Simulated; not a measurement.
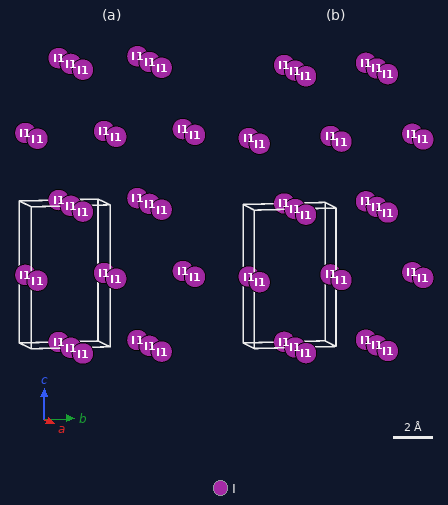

Left: a symmetric starting cell of I. Right: the same structure after one change, at the same scale. The picture is a ball-and-stick view of the conventional cell (2 times the calculation's cell), repeated 2 × 2 × 2 with one cell outlined, seen slightly off an axis. Lengths and directions refer to the drawn axes.

Computed with DFT PBE, scalar-relativistic, plane waves, PAW. Settings: plane-wave cutoff 420 eV; k-point mesh 12 × 12 × 18; occupations gaussian; smearing width 0.1 eV; no spin polarisation.

**What distinguishes the right structure from the left one?**

The cell is strained by +4.4 % along [−1 3 0], −2.5 % along c, −3.6 % roughly along a (volume −1.7 %), the atoms keeping their fractional coordinates. No relaxation follows. The starting cell wasn't computed here and needn't be at equilibrium, so the pressure needn't be due to the change alone.

**What does the change do?**

Near-neighbour distances before and after: I–I 2.880 → 2.787 Å. The space group stays C2/m (No. 12). The pressure is 4.3 GPa (not all of it need come from the change, since the unchanged cell can be under pressure at this level too). The principal stresses (compression positive) are 12.4 GPa along a, 0.7 GPa along c, −0.3 GPa along b. All forces vanish by symmetry.

Limits of the set-up: an odd number of electrons was run without spin polarisation, which fails if the electron would localise.

The PBE single point behind this took 8.4 s of wall time on one thread (processor not recorded). The program was a development build.
